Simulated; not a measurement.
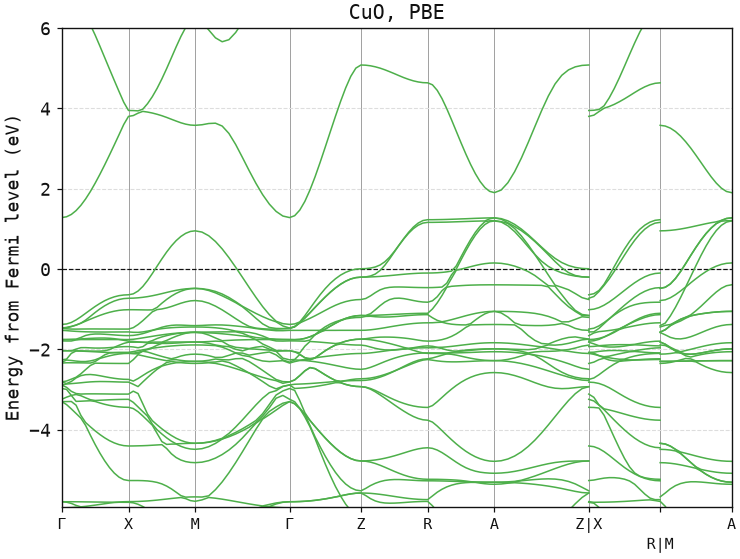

Band structure of CuO, space group P4/mmm (No. 123), 6 atoms in the cell (a = 4.161 Å, c = 3.888 Å (tetragonal axes)). Method: PBE, built-in PAW, no spin polarisation, no spin-orbit coupling, 7×7×7 k mesh, 420 eV cutoff, Fermi-Dirac smearing of 0.05 eV. Energies are counted from the Fermi level.

A metal: 5 bands cross the Fermi level along this path. At Γ the nearest levels lie 1.38 eV below and 1.28 eV above the Fermi level.

An odd number of electrons without spin polarisation forces a metal; a magnetic or distorted state may lie lower. The run has no spin polarisation, though such a crystal can be magnetic. Semilocal functionals often make such compounds metallic where correlation or magnetic order opens a gap, which also shifts bond lengths. The usual form of CuO is monoclinic.

Cost: the PBE band structure behind this (6 atoms in its input) took 14 s of wall time on 2 threads of Arm Neoverse V1, with a peak memory of 0.42 GiB. The host was shared, and the program was a development build.
